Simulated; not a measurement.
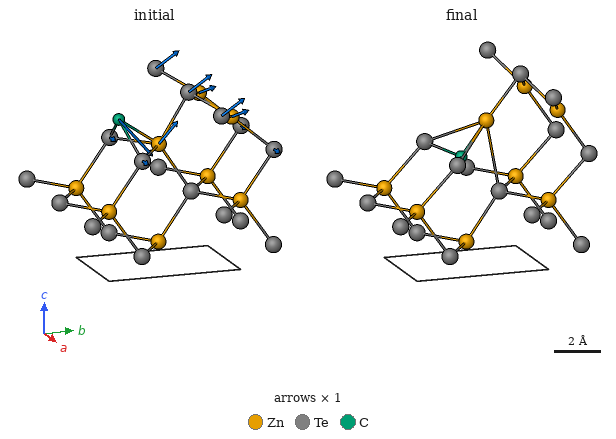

The structure of a slab of composition Zn4Te4C (cut from the F-43m phase) before (left) and after (right) a constrained relaxation, at one scale. The blue arrows give the displacements, at their true length.

The picture is a ball-and-stick view of the cell of the calculation, outlined in the plane, without the vacuum, seen slightly off an axis.

Case: C put at a hollow Zn-Te-Zn site. The slab is the (1 1 0) face of ZnTe with C on it. 4 atoms are held fixed.

All numbers below come from an electronic-structure code, DFT PBE, scalar-relativistic, plane waves, PAW. Set-up: plane-wave cutoff 420 eV; k-point mesh 6 × 5 × 1; occupations gaussian; smearing width 0.05 eV; collinear spin; dipole correction; atoms relaxed in a fixed cell; force threshold 0.03 eV/Å; at most 70 steps.

Q: Summarise the run.

A: Over 24 geometry steps the energy falls by 1.272 eV per cell of the calculation. The largest force component goes from 1.1 to 0.029 eV/Å. The largest move is that of the C atom, 2.45 Å at 41° to the normal (−c side). Largest moves by element: C 2.45 Å, Zn 1.36 Å, Te 1.34 Å. The lattice vectors keep their values. Near-neighbour distances that change, for instance: C–Te 4.946 → 2.497 Å, Te–Zn 2.674 → 3.326 Å, Te–Zn 2.753 → 3.351 Å, C–Zn 2.284 → 1.954 Å. Bond angles that change, for instance: Te–Zn–C 87.5° → 178.2°, Zn–Te–C 63.5° → 107.5°, Zn–C–Te 65.7° → 99.4°. The program noted that the starting moments weren't kept. The run may lie on a higher electronic state than the lowest, so the end point isn't shown to be the ground-state structure.

Limits of the set-up: the periodic images lie only 4.4 Å apart, so the values are limited by the cell's size.

The PBE relaxation behind this (9 atoms in its input) took 36 min of wall time on 4 threads of Arm Neoverse V1, with a peak memory of 3 GiB. Launch command: `dft run input.yaml --threads 4 --pin off --max-ram 10240MiB --backend cpu --events-out ev --progress --plain --runs-dir out`. The host was shared, so the time is rough. The program was a development build.
